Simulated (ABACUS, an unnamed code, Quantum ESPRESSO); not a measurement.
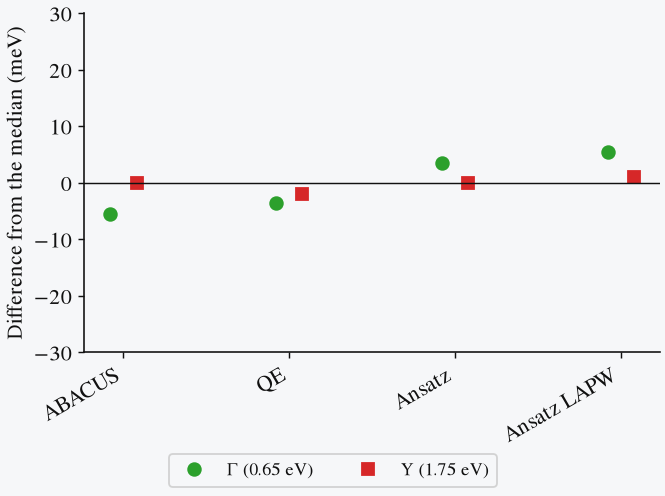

Direct gap at each named k point, for GeSe, space group Pnma, 8 atoms in the cell, volume scaled by a factor 0.96; a = 10.64 Å, b = 3.77 Å, c = 4.32 Å, α = 90.00°, β = 90.00°, γ = 90.00°. Four runs by three programs used PBE (no spin polarisation, no spin-orbit coupling) on the same cell and 3×7×6 k mesh. The plot shows each result less the median of the plane-wave and all-electron runs, which the legend gives. In reduced coordinates of the cell that was run, Y is (0, 0, 0.5). The cell is at 6 GPa in ABACUS. The smallest gap over all k points computed is less than these values: 0.54 eV in ABACUS, from the valence top at a point off the named ones to the conduction bottom at Γ.

**How well do the programs agree?**

The plane-wave and all-electron programs (ABACUS, unnamed-code LAPW, Quantum ESPRESSO and the unnamed code) agree within 12 meV at these points; their potentials differ as well, also in the shells treated as valence.

| program | kind | valence electrons | Γ (eV) | Y (eV) |
| --- | --- | --- | --- | --- |
| ABACUS | plane waves | 120 | 0.642 | 1.746 |
| Quantum ESPRESSO | plane waves | 80 | 0.644 | 1.744 |
| unnamed code | plane waves | 120 | 0.651 | 1.746 |
| unnamed-code LAPW | all-electron | – | 0.653 | 1.747 |

Settings. PseudoDojo NC SR 0.4.1 PBE standard, 1184 eV cutoff, Fermi-Dirac smearing of 0.05 eV (ABACUS 3.10.1). SSSP 1.3 efficiency PBE, 748 eV cutoff, Fermi-Dirac smearing of 0.05 eV (Quantum ESPRESSO 7.5). Unnamed-code PAW earlier set, 820 eV cutoff, Fermi-Dirac smearing of 0.05 eV (unnamed code). all-electron LAPW, Fermi-Dirac smearing of 0.05 eV (unnamed code).

Spin-orbit coupling is left out, which matters for Se and Ge. LDA, GGA and most meta-GGA functionals understate gaps.

Wall-clock times with 8 atoms in the input: PBE single point in the unnamed code (2 runs), 39 to 58 s each on 2 to 4 threads. They ran on various Arm Neoverse and Intel Xeon processors. Each time covers all that its run computed. The hosts were shared, and the unnamed code was a development build.
